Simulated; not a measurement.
Cell and atoms:

```yaml
crystal:
  lattice:
    - [6.66429, 0.00000, 0.00000]
    - [-3.33214, 5.77144, 0.00000]
    - [0.00000, 0.00000, 17.88559]
  atoms:
    - { symbol: In, position: [0.66667, 0.33333, 0.18838] }
    - { symbol: In, position: [0.33333, 0.66667, 0.31162] }
    - { symbol: In, position: [0.66667, 0.33333, 0.47828] }
    - { symbol: In, position: [0.00000, 0.00000, 0.35505] }
    - { symbol: S, position: [0.63130, 0.66667, 0.41667] }
    - { symbol: S, position: [0.33333, 0.96464, 0.41667] }
    - { symbol: S, position: [0.03536, 0.36870, 0.41667] }
    - { symbol: S, position: [0.70203, 0.00000, 0.25000] }
    - { symbol: S, position: [0.00000, 0.70203, 0.25000] }
    - { symbol: S, position: [0.29797, 0.29797, 0.25000] }
    - { symbol: In, position: [0.33333, 0.66667, 0.52172] }
    - { symbol: In, position: [0.00000, 0.00000, 0.64495] }
    - { symbol: In, position: [0.33333, 0.66667, 0.81162] }
    - { symbol: In, position: [0.66667, 0.33333, 0.68838] }
    - { symbol: S, position: [0.29797, 0.00000, 0.75000] }
    - { symbol: S, position: [0.00000, 0.29797, 0.75000] }
    - { symbol: S, position: [0.70203, 0.70203, 0.75000] }
    - { symbol: S, position: [0.36870, 0.33333, 0.58333] }
    - { symbol: S, position: [0.66667, 0.03536, 0.58333] }
    - { symbol: S, position: [0.96464, 0.63130, 0.58333] }
    - { symbol: In, position: [0.00000, 0.00000, 0.85505] }
    - { symbol: In, position: [0.66667, 0.33333, 0.97828] }
    - { symbol: In, position: [0.00000, 0.00000, 0.14495] }
    - { symbol: In, position: [0.33333, 0.66667, 0.02172] }
    - { symbol: S, position: [0.96464, 0.33333, 0.08333] }
    - { symbol: S, position: [0.66667, 0.63130, 0.08333] }
    - { symbol: S, position: [0.36870, 0.03536, 0.08333] }
    - { symbol: S, position: [0.03536, 0.66667, 0.91667] }
    - { symbol: S, position: [0.33333, 0.36870, 0.91667] }
    - { symbol: S, position: [0.63130, 0.96464, 0.91667] }
```

Say what kind of structure these coordinates give.

Its composition is In$_{2}$S$_{3}$. The space group is R-3c (No. 167); the lattice is rhombohedral (trigonal R). In terms of structure types, this is corundum. Atoms per cell: 30 (12 In, 18 S). Each In atom has six S in a distorted octahedral arrangement at 2.59 to 2.73 Å around it. The S atoms are each bonded to four In at 2.59 to 2.73 Å. The bonds build a three-dimensional framework.

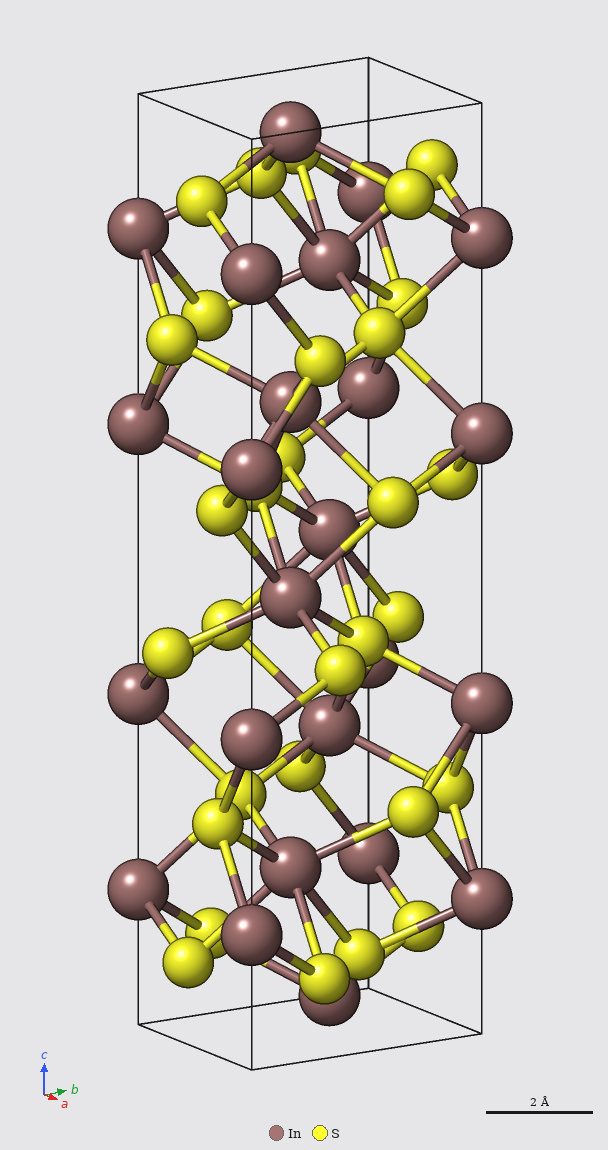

Structure drawing (ball-and-stick), viewed slightly off an axis. The frame is the conventional unit cell; atoms at its boundary are shown with their periodic copies.

The model was built from a structure as deposited in the Crystallography Open Database. What is shown is the relaxed result from the program, DFT PBE, scalar-relativistic, plane waves, PAW.

Timing: the PBE cell relaxation behind this (10 atoms in its input) took 2 min (wall time) on one thread of Intel Xeon Platinum 8488C (Sapphire Rapids), with a peak memory of 0.69 GiB. The command was `dft run input.yaml --threads 1 --pin off --max-ram 2560MiB --backend cpu --events-out ev --progress --plain --runs-dir out`. The host was shared, so the time is rough. The program was a development build.
